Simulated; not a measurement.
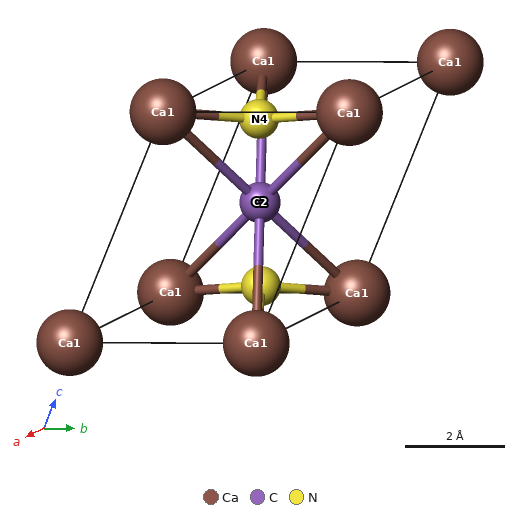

Fig. 1: The structure as given in the input (ball-and-stick view of the cell of the calculation, seen at an oblique angle; atoms are numbered from 1 in the order of the input).

## Mending a geometry relaxation on CaCN$_{2}$

System: CaCN$_{2}$ (4 atoms in the cell).
Method of run A: DFT, LDA, plane waves, PAW.

The structure derives from an entry of the Crystallography Open Database. Text and figures count atoms from 1; the logs count them from 0 in places.

Input, run A:
```yaml
crystal:
  lattice:
    - [1.415056, -3.517392, 0.0]
    - [0.0, 2.043335, -3.193621]
    - [3.66406, 3.517392, 0.0]
  atoms:
    - { symbol: ca, position: [0.0, 0.0, 0.0] }
    - { symbol: C, position: [0.5, 0.5, 0.5] }
    - { symbol: "N", position: [0.37, 0.63, 0.11] }
    - { symbol: "N", position: [0.63, 0.37, 0.89] }
  symmetry: { tolerance: 0.0003 }
kpoints:
  mp_grid: { grid: [6, 6, 6], shift: [0, 0, 0] }
magnetization:
  spin_polarized: false
scf:
  occupations: { method: fermi_dirac }
  max_iter: 100
hamiltonian:
  pseudopotentials: { kind: paw }
  xc: lda
basis:
  ecutwfc: 420
output:
  forces: true
  stress: true
  eigenvalues: true
relax:
  max_steps: 40
  cell: {}
```

Launched with:
```bash
dft run input.yaml --threads 1 --pin off --max-ram 2560MiB --backend cpu --events-out ev --progress --plain --runs-dir out
```

Hardware: 1 CPU thread, shared host.

Output (run A):
```
Error: YAML parse error: error: line 7 column 17: `ca` is not an element symbol (H … Og, case-exact)
 --> <input>:7:17
  |
5 |     - [3.66406, 3.517392, 0.0]
6 |   atoms:
7 |     - { symbol: ca, position: [0.0, 0.0, 0.0] }
  |                 ^ `ca` is not an element symbol (H … Og, case-exact)
8 |     - { symbol: C, position: [0.5, 0.5, 0.5] }
9 |     - { symbol: "N", position: [0.37, 0.63, 0.11] }
  |
```

### What went wrong, and how is the input to be mended?

This input holds a deliberate fault: an unknown element (`crystal.atoms[0].symbol`). The program refused the input: “YAML parse error: error: line 7 column 17: `ca` is not an element symbol (H … Og, case-exact) --> <input>:7:17 | 5 | - [3.66406, 3.517392, 0.0] 6 | atoms: 7 | - { symbol: ca, position: [0.0, 0.0, 0.0] } | ^ `ca` is not an element symbol (H … Og, case-exact) 8 | - { symbol: C, position: [0.5, 0.5, 0.5] } 9 | - { …”

A run of the same system that converges differs from this input as follows (lines with − go, lines with + come):
```diff
-    - { symbol: ca, position: [0.0, 0.0, 0.0] }
+    - { symbol: Ca, position: [0.0, 0.0, 0.0] }
-  max_iter: 100
```

Output, shortened to warnings, some set-up lines, iterations and results (run B):
```
Warning: crystal.lattice misses the space group found at crystal.symmetry.tolerance 3.0e-4 in a digit that the deck types, which is why this is a warning: making the lattice exact moves one of its numbers by a whole unit of that number's last typed decimal, or more. The operation that it misses by the most changes a squared length by the fraction 2.28e-6. The run uses the lattice that is a …
Basis set: ecut = 420 eV, 1125 PW (Γ)
Symmetry: 12 space group operations
k-points: 32 of 216
Initial density: superposition of atomic densities (neutral atoms: chi_scale 0, normalization atom), corrected by the library's trained network
[...]
SCF iter   1: F=—  HF=-2756.985351 eV  |F-HF|=—  |Δ(HF+E_count)|=         —  Δρ=1.21e-2  dr2=9.99e-2  ethr=1.77e-3  ⟨swp⟩=6.6  Hψ=2914  notcnv=0
SCF iter   2: F=—  HF=-2756.975712 eV  |F-HF|=—  |Δ(HF+E_count)|=   9.64e-3  Δρ=8.70e-3  dr2=5.23e-2  ethr=4.16e-4  ⟨swp⟩=2.1  Hψ=850  notcnv=0
SCF iter   3: F=—  HF=-2756.970399 eV  |F-HF|=—  |Δ(HF+E_count)|=   5.31e-3  Δρ=3.83e-3  dr2=8.59e-3  ethr=2.18e-4  ⟨swp⟩=1.8  Hψ=538  notcnv=0
SCF iter   4: F=—  HF=-2756.968659 eV  |F-HF|=—  |Δ(HF+E_count)|=   1.74e-3  Δρ=1.03e-3  dr2=9.61e-4  ethr=3.58e-5  ⟨swp⟩=2.2  Hψ=757  notcnv=0
SCF iter   5: F=—  HF=-2756.968519 eV  |F-HF|=—  |Δ(HF+E_count)|=   1.40e-4  Δρ=2.56e-4  dr2=8.89e-5  ethr=4.00e-6  ⟨swp⟩=1.6  Hψ=610  notcnv=0
[... 114 lines ...]
SCF iter   3: F=—  HF=-2767.049980 eV  |F-HF|=—  |Δ(HF+E_count)|=  2.17e-10  Δρ=2.21e-6  dr2=5.98e-10  ethr=1.48e-11  ⟨swp⟩=2.0  Hψ=768  notcnv=0
SCF iter   4: F=—  HF=-2767.049980 eV  |F-HF|=—  |Δ(HF+E_count)|=  2.37e-10  Δρ=7.63e-7  dr2=6.15e-11  ethr=2.49e-12  ⟨swp⟩=2.0  Hψ=703  notcnv=0
SCF iter   5: F=-2767.049980 eV  HF=-2767.049980 eV  |F-HF|=1.05e-11  |Δ(HF+E_count)|=  5.09e-11  Δρ=2.62e-7  dr2=1.78e-11  ethr=1.00e-12  ⟨swp⟩=5.2  Hψ=1894  notcnv=0
SCF 15 converged in 5 iterations: F = -2767.049980 eV  dr2 = 1.78e-11
relax step  15: F+E_penalty+E_count = -2767.04997989 eV  Δ(F+E_penalty+E_count) = +1.768e-4 eV  max|allowed force component| = 3.055e-5 eV/Å  Δτ_max = 0.0000 Å  P = -0.003 …
basis re-selected at this cell: Δ(F+E_penalty+E_count) = +1.768e-4 eV, ΔP = -0.001 GPa vs the last step (what re-selecting the basis moved, of the pressure what is left beyond the Pulay correction that the steps carried, after the strain that the cell walked since its last selection, with what the …
SCF converged after 5 iterations
Free energy (F): -2767.049980 eV
Harris-Foulkes:  -2767.049980 eV  (|F-HF|=1.05e-11)
Internal energy: -2767.049980 eV  (E = F + TS)
E sigma→0 (E₀):  -2767.049980 eV
Fermi energy:    6.802381 eV
--- Per-component energies (eV) ---
  E_band       = -179.068671
  E_kinetic    = 629.905681
  E_local      = -1414.674547  (includes V_loc(G=0)·N_el)
  E_nonlocal   = 191.833752
  E_hartree    = 454.033156
  E_xc         = -300.515575
  E_vxc        = -379.553222  (∫ρ·V_xc dr)
  E_paw        = -1145.142802  (= ΣΔE_a)
  E_vpaw       = -114.646786  (= ΣTr[D̂ρ^β])
  E_aug_tail   = 0.000193  (compensation charges beyond the density's cutoff)
  E_ewald      = -1182.995926
  E_core_change = 0.506086  (= ΣΔE_core)
  E_smearing   = -0.000000  (= −TS)
  E_closure    = -0.000000  (closes the sum)
  Σ components = -2767.049980   (vs F -2767.049980, Δ=0.00e0)
--- Forces (eV/Å), atoms counted from 1 ---
  atom   1  Ca    -0.00000000     0.00000000     0.00000000
  atom   2  C      0.00000000    -0.00000000     0.00000000
  atom   3  N      0.00003055     0.00001229     0.00000786
  atom   4  N     -0.00003055    -0.00001229    -0.00000786
  max |Σ_I F_I| component: 2.31e-18 eV/Å
--- Stress (GPa, compression-positive) ---
        0.002165       0.003206       0.002051
        0.003206      -0.004514       0.000825
        0.002051       0.000825      -0.005276
  P = ⅓ Tr σ = -0.0025 GPa (-0.025 kbar)
--- Relaxed structure (12 steps of the walk, 11 accepted, 3 SCFs on fresh bases) ---
  F+E_penalty+E_count = -2767.04997989 eV   max|allowed force component| = 3.055e-5 eV/Å   (the final SCF, on the basis selected at the relaxed cell)
  cell:  # Å, volume = 54.7466 Å³
    - [1.3413371313411921, -3.3341546790638503, 2.6589256240539233e-7]
    - [-1.7207069102909145e-13, 1.9368884105907895, -3.0272489175416575]
    - [3.969496371500864, 3.5338250338805155, 0.1277524253186036]
  atoms:
    - { symbol: Ca, position: [-8.751237228470806e-19, -6.704928842699041e-19, -6.089145725359137e-19] }
[...]
```

The two runs side by side:

| quantity | run A | run B |
| --- | --- | --- |
| outcome | refused | converged |
| free energy per atom (eV) | – | −691.7625 |
| pressure (GPa) | – | 0.00 |
| volume per atom (Å³) | – | 13.69 |
| largest force (eV/Å) | – | 0.000 |
| SCF iterations | – | 94 |
| irreducible k-points | – | 32 |

Notes on run B: The program warns: the structure was made exactly symmetric.
